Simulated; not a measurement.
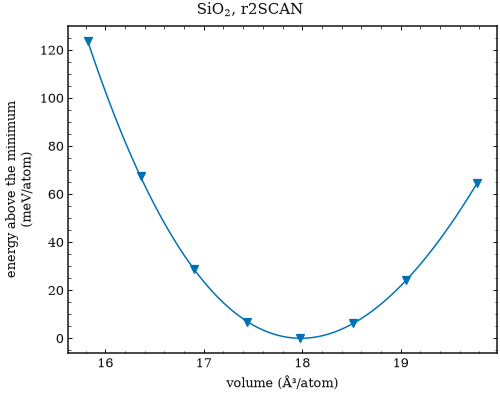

The plot gives the computed energy above the minimum against volume for SiO₂, space group P6_522 (No. 179).

The given structure:
```
CELL_PARAMETERS angstrom
7.29810 0.00000 0.00000
-3.64905 6.32034 0.00000
0.00000 0.00000 7.01593
ATOMIC_POSITIONS crystal
Si 0.53367 0.76684 0.41667
Si 0.46633 0.23316 0.91667
Si 0.23316 0.46633 0.75000
Si 0.76684 0.23316 0.58333
Si 0.76684 0.53367 0.25000
Si 0.23316 0.76684 0.08333
O 0.61253 0.38747 0.08333
O 0.00000 0.68289 0.16667
O 0.77495 0.38747 0.41667
O 0.68289 0.68289 0.33333
O 0.31711 0.31711 0.83333
O 0.61253 0.22505 0.75000
O 0.22505 0.61253 0.91667
O 0.31711 0.00000 0.00000
O 0.00000 0.31711 0.66667
O 0.38747 0.77495 0.25000
O 0.38747 0.61253 0.58333
O 0.68289 0.00000 0.50000
```

How it was computed, with an electronic-structure code: third-order Birch-Murnaghan fit to density functional energies at scaled volumes of the given relaxed cell, shape and atoms relaxed at each volume (as far as symmetry leaves them free); energies count from the fitted minimum; plane waves with PAW datasets, Γ-centred k mesh. Level: r2SCAN, no spin polarisation.

wave cutoff 500 eV; k mesh 6×6×4; occupations Gaussian; smearing width 0.02 eV.

From this curve and the settings, what does the calculation give for the pressure and gap on the k mesh at the same points?

The pressure falls from 19.27 GPa at volume 15.821 Å³/atom to −10.74 GPa at 19.777 Å³/atom, and changes sign near 17.98 Å³/atom. The gap on the k mesh stays open and runs from 6.335 eV at volume 15.821 Å³/atom to 5.965 eV at 19.777 Å³/atom, with its largest value, 6.444 eV, at 16.900 Å³/atom.

```tsv
volume (Å³/atom)	pressure (GPa)	gap on the k mesh (eV)
15.821	19.27	6.335
16.361	14.07	6.420
16.900	8.92	6.444
17.440	4.21	6.427
17.979	0.00	6.377
18.518	-3.72	6.295
19.058	-7.00	6.176
19.777	-10.74	5.965
```

Caveats: xc potential rough in thin density.

Wall time of the runs with 18 atoms in the input, where recorded: r2SCAN cell relaxation, 76 s; r2SCAN fixed-volume relaxation (7 runs), 81 s to 2 min each. They ran on 4 threads of virtual AMD Turin (Zen 5). Launch command: `dft run input.yaml --threads 4 --pin off --max-ram 10240MiB --backend cpu --events-out ev --progress --plain --runs-dir out`. The times give a sense of scale, and aren't a controlled comparison. The hosts were shared, and the program was a development build.
